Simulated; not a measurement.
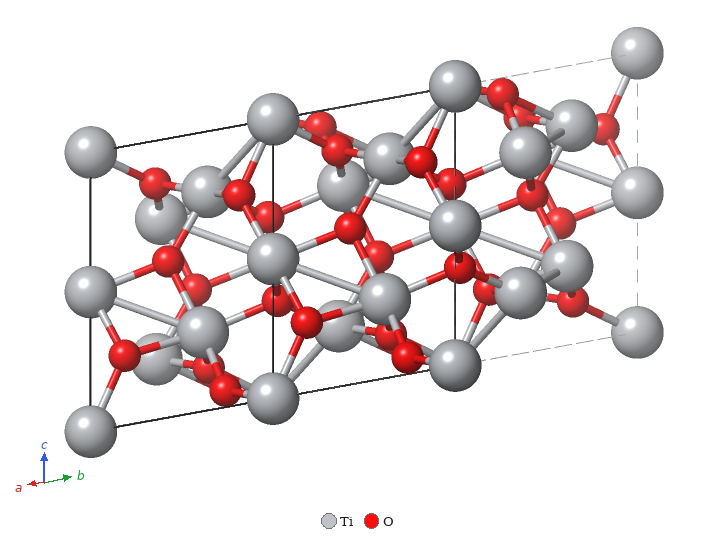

This ball-and-stick model is shown along [110]. Shown are 1×2×1 repeats of the conventional unit cell, one of them outlined in solid lines.

Unit-cell dimensions: a = 10.06 Å, b = 5.00 Å, c = 7.17 Å, α = 90.00°, β = 112.20°, γ = 90.00°.

Bonds shown: O–Ti up to 2.51 Å, Ti–Ti up to 2.94 Å (cut-off distances).

The composition is Ti3O5.

Which Bravais lattice does it have?

Answer. Base-centred monoclinic.

How many bonds does each kind of atom form?

Answer. Taking every contact within bonding distance, one finds Ti 8 and O 3 to 4 (mean 3.6). Some metal-metal contacts may not be counted.

The structure was taken from a structure listed in the Materials Project. The structure drawn was relaxed with DFT PBEsol, scalar-relativistic, plane waves, PAW.

Timing: the PBEsol cell relaxation behind this (16 atoms in its input) took 3.9 min of wall time on 4 threads of AMD EPYC 9R45 (Zen 5), with a peak memory of 2.1 GiB. The host was shared with other jobs. The program was a development build.
